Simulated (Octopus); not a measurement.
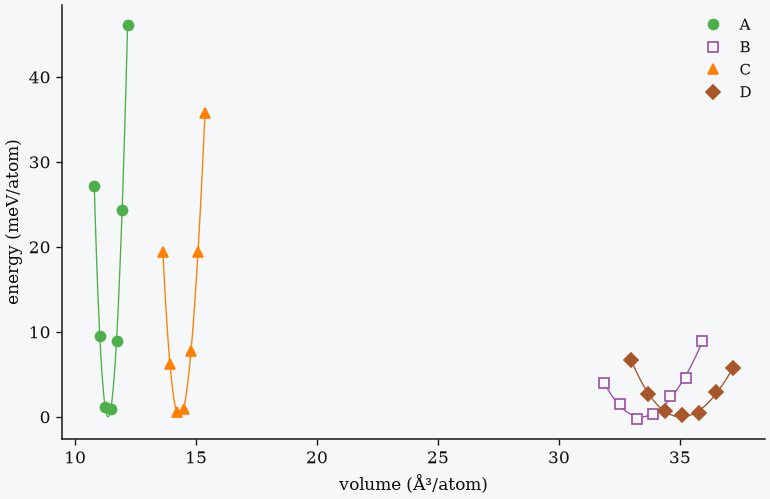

Plotted: energy against volume, with one curve for each compound, for HfN, NaI, RbCl and YN (all in space group Fm-3m (No. 225)). The labels are replaced by letters.

Calculation (Octopus 16.4): DFT on a real-space grid with pseudopotentials, no spin polarisation; energies at scaled volumes of the given cell, shape and fractions fixed, counted from the fit's minimum, third-order Birch-Murnaghan fit. Level: PBEsol.

occupations Fermi–Dirac; smearing width 0.05 eV; potentials pseudodojo_pbesol.

### Which letter stands for which compound?

A: HfN; B: NaI; C: YN; D: RbCl.

Time and hardware: 32 timed runs behind this (PBEsol equation of state) took 2.8 to 33 min of wall time each (median 3.5 min), on one thread of various Arm Neoverse and Intel Xeon processors. Shared hosts.
